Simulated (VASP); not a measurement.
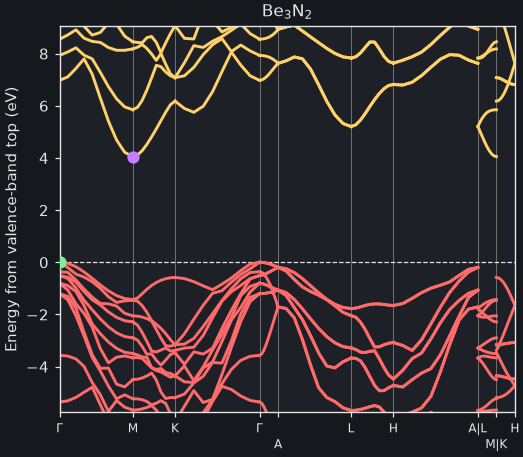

Band structure of Be₃N₂, space group P6_3/mmc (No. 194), 10 atoms in the cell (a = 2.839 Å, c = 9.717 Å (hexagonal axes)). Computed with VASP 6.6.1: r2SCAN, VASP PAW PBE potentials, release 64 (Be, N), no spin polarisation, no spin-orbit coupling, 9×9×2 k mesh, 520 eV cutoff, Gaussian smearing of 0.02 eV. Energies are counted from the top of the valence band.

An insulator. The gap along this path is 4.05 eV and indirect, from the valence-band top at Γ to the conduction-band bottom at M; the smallest direct gap is 5.48 eV, at M. Two bands meet at the valence-band top at Γ: it is doubly degenerate (spin aside). The top valence band spans 1.8 eV and the lowest conduction band 4.0 eV. The direct gaps are 6.98 eV at L, 5.48 eV at M and 6.76 eV at K.

The PAW data sets were made with another functional. LDA, GGA and most meta-GGA functionals understate gaps. The cell comes from a database of computed structures, and whether it is the stable form of this composition wasn't checked. The cell was derived from a database entry in an earlier step, so it needn't be the measured one.

The r2SCAN band structure behind this (10 atoms in its input) took 5.7 min (wall time) on one MPI rank of Intel Xeon 6975P-C (Granite Rapids). Launch command: `mpirun -np 1 vasp_std > vasp.out`. The host was shared with other jobs.
